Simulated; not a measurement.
Input of the run:

```
crystal:
  lattice:
    - [7.6998589062, 0.0, 0.0]
    - [0.0, 7.6998589062, 0.0]
    - [0.0, 0.0, 17.4446224467]
  atoms:
    - { symbol: Cu, position: [0.0, 0.0, 0.0859863837] }
    - { symbol: Cu, position: [0.1666666667, 0.1666666667, 0.1900226938] }
    - { symbol: Cu, position: [1.0, 0.3333333333, 0.0859863837] }
    - { symbol: Cu, position: [0.1666666667, 0.5, 0.1900226938] }
    - { symbol: Cu, position: [1.0, 0.6666666667, 0.0859863837] }
    - { symbol: Cu, position: [0.1666666667, 0.8333333333, 0.1900226938] }
    - { symbol: Cu, position: [0.3333333333, 1.0, 0.0859863837] }
    - { symbol: Cu, position: [0.5, 0.1666666667, 0.1900226938] }
    - { symbol: Cu, position: [0.3333333333, 0.3333333333, 0.0859863837] }
    - { symbol: Cu, position: [0.5, 0.5, 0.1900226938] }
    - { symbol: Cu, position: [0.3333333333, 0.6666666667, 0.0859863837] }
    - { symbol: Cu, position: [0.5, 0.8333333333, 0.1900226938] }
    - { symbol: Cu, position: [0.6666666667, 1.0, 0.0859863837] }
    - { symbol: Cu, position: [0.8333333333, 0.1666666667, 0.1900226938] }
    - { symbol: Cu, position: [0.6666666667, 0.3333333333, 0.0859863837] }
    - { symbol: Cu, position: [0.8333333333, 0.5, 0.1900226938] }
    - { symbol: Cu, position: [0.6666666667, 0.6666666667, 0.0859863837] }
    - { symbol: Cu, position: [0.8333333333, 0.8333333333, 0.1900226938] }
    - { symbol: Cu, position: [0.0, 0.0, 0.2940590038] }
    - { symbol: Cu, position: [1.0, 0.3333333333, 0.2940590038] }
    - { symbol: Cu, position: [1.0, 0.6666666667, 0.2940590038] }
    - { symbol: Cu, position: [0.3333333333, 1.0, 0.2940590038] }
    - { symbol: Cu, position: [0.3333333333, 0.3333333333, 0.2940590038] }
    - { symbol: Cu, position: [0.3333333333, 0.6666666667, 0.2940590038] }
    - { symbol: Cu, position: [0.6666666667, 1.0, 0.2940590038] }
    - { symbol: Cu, position: [0.6666666667, 0.3333333333, 0.2940590038] }
    - { symbol: Cu, position: [0.6666666667, 0.6666666667, 0.2940590038] }
basis:
  ecutwfc: 420
kpoints:
  mp_grid: { grid: [5, 5, 1] }
hamiltonian:
  xc: pbe
scf:
  occupations: { method: gaussian, width: 0.1 }
output:
  forces: true
  eigenvalues: true
  populations: true
  write_density: true
  write_potential: true
  elf: true
  volumetric_format: npy
relax:
  adjacent_minimum: "off"
  f_tol: 0.02
  max_steps: 45
  constraints: [{ sites: [0, 2, 4, 6, 8, 10, 12, 14, 16] }]
efield:
  axis: 3
  dipole_correction: true
  ramp_width: 0.04
```

Command:
```bash
dft run input.yaml --threads 4 --pin off --max-ram 12288MiB --backend cpu --events-out ev --progress --plain --runs-dir out
```

What does the potential across the slab give for the work function?

The work function is 4.64 eV, the same on both faces. The two vacuum levels agree, so the slab has no net dipole along its normal. The outermost atoms are 3.5 Å apart, which leaves 13.9 Å of vacuum in a cell 17.4 Å high.

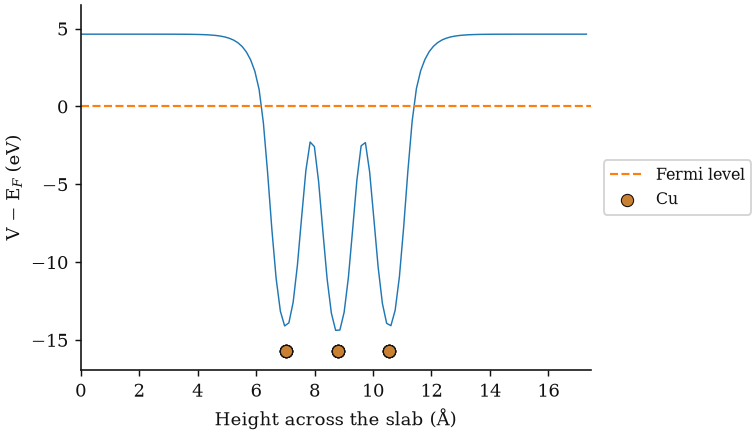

Plane-averaged electrostatic potential energy of an electron across the slab; circles at the bottom mark the heights of the atoms (positions after relaxation).

The PBE relaxation behind this (27 atoms in its input) took 3.4 min (wall time) on 4 threads of Intel Xeon 6975P-C (Granite Rapids), with a peak memory of 5.8 GiB. The host was shared, and the program was a development build.
